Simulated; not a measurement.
Input file:

```
crystal:
  lattice:
    - [0.0, 2.115, 2.115]
    - [2.115, 0.0, 2.115]
    - [2.115, 2.115, 0.0]
  atoms:
    - { symbol: Nb, position: [0.0, 0.0, 0.0] }
basis:
  ecutwfc: 420
  fft_grid_basis: typed
kpoints:
  mp_grid: { grid: [14, 14, 14] }
hamiltonian:
  xc: pbesol
scf:
  occupations: { method: gaussian, width: 0.05 }
  n_extra_bands: 6
output:
  forces: true
  stress: false
  eigenvalues: true
  bader: false
  write_density: false
  volumetric_format: npy
  band_densities:
    - { e_range: [-0.25, 0.25] }
    - { e_range: [-1.2, 0.0] }
    - { e_range: [0.0, 1.2] }
    - { e_range: [-6.22, -4.13] }
    - { e_range: [-4.13, -2.07] }
  dos:
    e_range: [-30, 8]
    de: 0.02
    method: { smearing: { sigma: 0.03, scheme: gaussian } }
    projected: { site_lists: { Nb: [Nb] } }
checkpoint:
  read: start.run
  write: ck
  compress: false
  write_wavefunctions: false
  write_every: 100000
```

Run with:

```sh
dft run input.yaml --threads 1 --pin off --max-ram 2560MiB --backend cpu --events-out ev --progress --plain --runs-dir out
```

The picture shows the conventional cell (a = 4.23 Å, b = 4.23 Å, c = 4.23 Å, α = 90.00°, β = 90.00°, γ = 90.00°).

Space group Fm-3m; the calculation finds a residual pressure of about −7 GPa at this fixed cell. This isn't the usual form at ambient conditions.

Theory: DFT PBEsol, scalar-relativistic, plane waves, PAW.

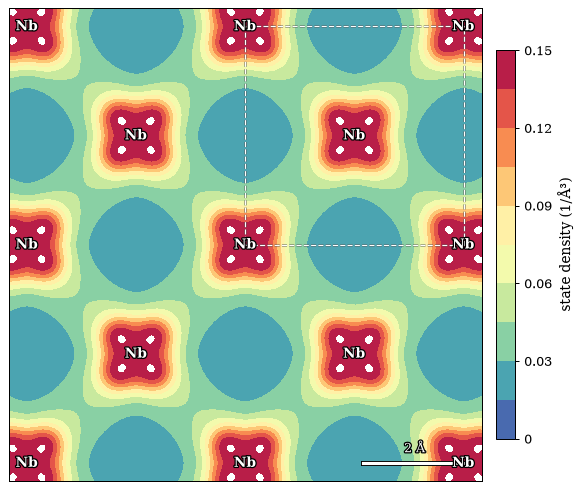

Nb. Density of the Kohn–Sham states from −1.2 to 0.0 eV about the Fermi level (the filled states just under the Fermi level), scaled to one electron a cell: a map on the (100) plane of the conventional cell.

The plotted fields are those of the smooth pseudo-waves, so they aren't physical inside the PAW spheres.

Question: Which atoms and orbitals make up these states?

Answer: Projected on a minimal set of atomic orbitals (Löwdin), they are Nb 4d (90 %).

Time and hardware: of two timed runs behind this, the shorter took 1.8 s of wall time and the longer 3.8 s, on one thread of Arm Neoverse V1. The hosts were shared with other jobs. The program was a development build.
